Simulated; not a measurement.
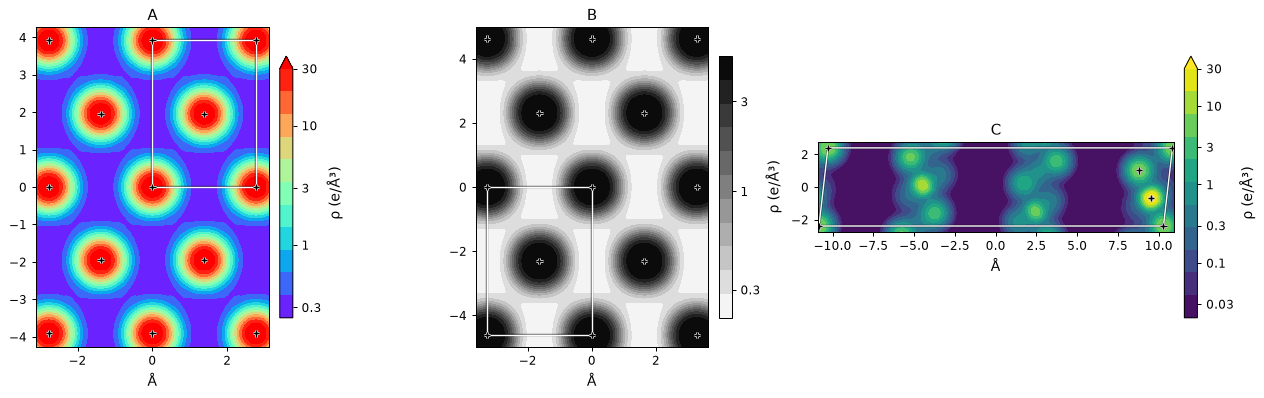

The valence electron density of 3 systems, each on a plane through atoms (crosses mark nuclei in the plane).

Computed with an electronic-structure code, DFT PBEsol, scalar-relativistic, plane waves, PAW.

System 1: Nb, the (101) plane of the conventional cell. Space group Im-3m; computed without spin polarisation.

System 2: NiO2, the (111) plane of the conventional cell. Space group R-3m; a cell that goes back to a database of computed crystals (as listed there, or changed since), not necessarily the ambient phase; computed without spin polarisation.

```cif
data_structure
_symmetry_space_group_name_H-M 'P 1'
_symmetry_Int_Tables_number 1
_cell_length_a 2.7834
_cell_length_b 2.7834
_cell_length_c 20.9387
_cell_angle_alpha 90.000
_cell_angle_beta 90.000
_cell_angle_gamma 120.000
_cell_volume 140.49
loop_
_atom_site_label
_atom_site_type_symbol
_atom_site_fract_x
_atom_site_fract_y
_atom_site_fract_z
_atom_site_occupancy
Ni1 Ni 0.00000 0.00000 0.00000 1
Ni2 Ni 0.66667 0.33333 0.33333 1
Ni3 Ni 0.33333 0.66667 0.66667 1
O1 O 0.33333 0.66667 0.28876 1
O2 O 0.00000 0.00000 0.62209 1
O3 O 0.66667 0.33333 0.95542 1
O4 O 0.33333 0.66667 0.04458 1
O5 O 0.00000 0.00000 0.37791 1
O6 O 0.66667 0.33333 0.71124 1
```

System 3: Ni, the (101) plane of the conventional cell. Space group Im-3m; a cell that goes back to a database of computed crystals (as listed there, or changed since), not necessarily the ambient phase; computed pressure about −3 GPa in this cell; spin-polarised.

```xyz
2
Lattice="2.7674 0.0000 0.0000 0.0000 2.7674 0.0000 0.0000 0.0000 2.7674" Properties=species:S:1:pos:R:3 pbc="T T T"
Ni    0.0000    0.0000    0.0000
Ni    1.3837    1.3837    1.3837
```

Q: Match each panel to its system.

A: Panel A is system 3, Ni: the plane holds Ni. Ni–Ni (2.40 Å): the density is about 0.34 e/Å³ at the midpoint. Panel B is system 1, Nb: the plane holds Nb. Nb–Nb (2.83 Å): ρ is about 0.3 e/Å³ halfway. Panel C is system 2, NiO2: the plane holds Ni and O. Ni–O (1.86 Å): the density is about 0.86 e/Å³ at the midpoint.

Wall times: PBEsol cell relaxation, 19 s on one thread of AMD EPYC (Zen 3); PBEsol single point (2 runs), 22 s to 2 min each on one thread of Intel Xeon at 2.5 GHz (Skylake/Cascade Lake). Launch command: `dft run input.yaml --threads 1 --pin off --max-ram 2560MiB --backend cpu --events-out ev --progress --plain --runs-dir out`. The times give a sense of scale, and aren't a controlled comparison. The hosts were shared with other jobs. The program was a development build.
